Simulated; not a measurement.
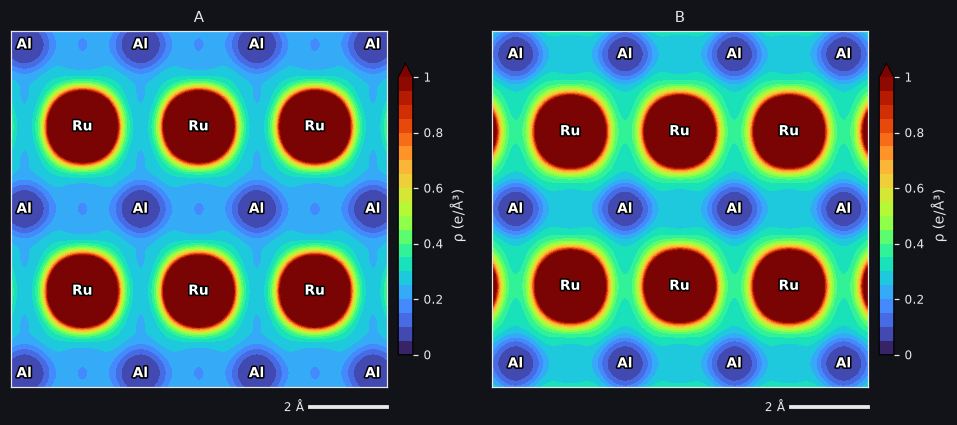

AlRu. The valence charge density (pseudo) of two cells that differ in size, on the (11̄0) plane of each (indices in the axes of the calculation cell), at one length scale and on one colour scale: A has 13.8 Å³ an atom and B 11.5.

Space group Pm-3m; a cell that goes back to a database of computed crystals (as listed there, or changed since), not necessarily the ambient phase; computed without spin polarisation.

All numbers below come from DFT PBEsol, scalar-relativistic, plane waves, PAW.

Core electrons are frozen (PAW), and the valence fields are smoothed inside the atomic spheres.

### What does the compression do to the bonding and the properties?

From the larger cell to the smaller, the shortest Al–Ru contact goes from 2.62 to 2.46 Å, and the density at its midpoint from 0.34 to 0.44 e/Å³; the pressure goes from −9 to 41 GPa.

Timing: of two timed runs behind this (PBEsol single point; inputs of 2 atoms), the shorter needed 3 s of wall time and the longer 3.5 s, on one thread of Intel Xeon 6975P-C (Granite Rapids). The hosts were shared, and the program was a development build.
